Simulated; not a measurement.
Run report: Al₂As₂O, single-point calculation (part 1 of 3)

The run: single-point calculation of Al₂As₂O (slab, 5 atoms in the cell). Method and program: DFT PBE+D3(BJ), scalar-relativistic, plane waves, PAW, PAW set soft_1, spin-polarised.

The structure derives from an entry of the Crystallography Open Database. Figures and captions count atoms from 1; the log counts them from 0 in places.

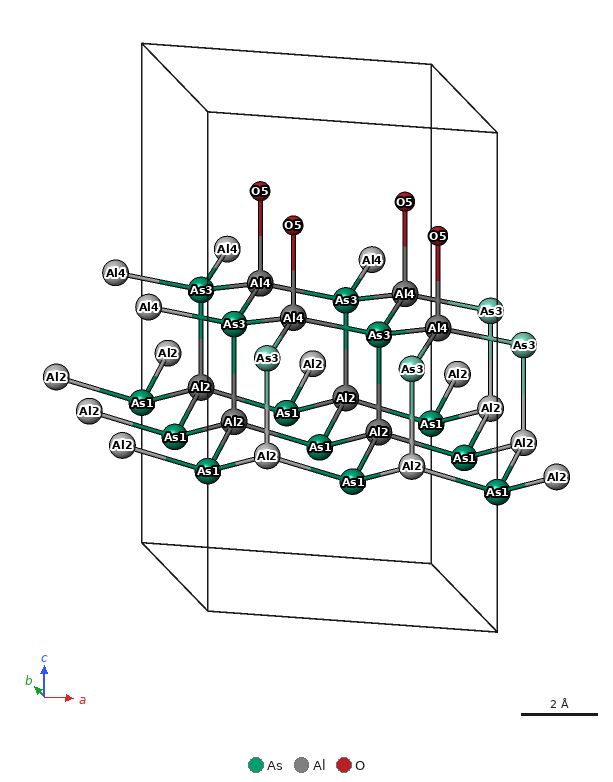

*The input geometry (ball-and-stick view of the 2 × 2 repeat of the cell, with the vacuum cut short, seen slightly off an axis; neighbours outside the cell are drawn fainter; atoms are numbered from 1 in the order of the input). An atom can appear more than once, as a periodic image.*

Input
```yaml
crystal:
  lattice:
    - [4.0049767168, 0.0, 0.0]
    - [-2.0024883584, 3.4684115783, 0.0]
    - [0.0, 0.0, 21.3465725145]
  atoms:
    - { symbol: As, position: [0.0, 0.0, 0.1873837122] }
    - { symbol: Al, position: [0.3333333333, 0.6666666667, 0.2256808416] }
    - { symbol: As, position: [0.3333333333, 0.6666666667, 0.3496634942] }
    - { symbol: Al, position: [0.6666666667, 0.3333333333, 0.376949157] }
    - { symbol: O, position: [0.6666666667, 0.3333333333, 0.4940639771], spin: 2.0 }
basis:
  ecutwfc: 420
kpoints:
  mp_grid: { grid: [9, 9, 1] }
hamiltonian:
  xc: pbe
  pseudopotentials: { kind: paw, paw: { folder: soft_1 } }
  dispersion: d3bj
scf:
  occupations: { method: gaussian, width: 0.05 }
output:
  forces: true
  eigenvalues: true
  populations: true
  write_density: true
  write_potential: true
  elf: true
  volumetric_format: npy
magnetization:
  spin_polarized: true
efield:
  axis: 3
  dipole_correction: true
  ramp_width: 0.04
```

Launch command:
```bash
dft run input.yaml --threads 1 --pin off --max-ram 3072MiB --backend cpu --events-out ev --progress --plain --runs-dir out
```

Log
```
Engine: dft, aarch64-unknown-linux-gnu
Pseudopotentials: kind: paw
Pseudopotential: As, paw, valence charge 15, recommended cutoff 420 eV (normal), [file]
Pseudopotential: Al, paw, valence charge 3, recommended cutoff 420 eV (normal), [file]
Pseudopotential: O, paw, valence charge 6, recommended cutoff 420 eV (normal), [file]
Functional definition: PBE
  parameter kappa = 0.804
  parameter beta = 0.06672455060314922
  exchange = pbe_x(kappa = kappa, mu = beta*pi^2/3)
  correlation = pbe_c(beta = beta)
Crystal: 5 atoms, lattice volume = 296.523 Å³
Basis set: ecut = 420 eV, 5807 PW (Γ), exchange–correlation on 54×54×288 points (8 copies of the dense FFT grid, shifted against one another)
Bands: 27, of which v1, the nominal top of the filled ones, is band 21 counted from 1 (20 counted from 0)
Symmetry: 6 space group operations
k-points: 12 of 81 (time reversal used)
Non-local potential: As, projectors of the file, l = 0: 2, l = 1: 2, l = 2: 3, l = 3: 1
Non-local potential: Al, projectors of the file, l = 0: 2, l = 1: 2, l = 2: 1
Non-local potential: O, projectors of the file, l = 0: 2, l = 1: 2, l = 2: 1
PAW form: soft (Blöchl's): semilocal exchange-correlation on the pseudo side does not see the compensation charge
PAW one-centre angular grid: As, 590 points (default); XC on 64 Gauss nodes
PAW one-centre angular grid: Al, 110 points (default); XC on 64 Gauss nodes
PAW one-centre angular grid: O, 110 points (default); XC on 64 Gauss nodes
Initial density: superposition of atomic densities (neutral atoms: chi_scale 0, normalization atom)
Starting moments: Σ|m| = 2 μB on 1 of 5 sites
Initial wavefunctions: pseudopotential atomic-orbital guess
Functional: x = pbe(κ = 0.804, μ = 0.2195149727645171), c = pbe(β = 0.06672455060314922)
```

Run time: the PBE+D3(BJ) single point behind this (5 atoms in its input) took 52 s of wall time on one thread of Arm Neoverse V2, with a peak memory of 0.5 GiB. The host was shared with other jobs. The program was a development build.
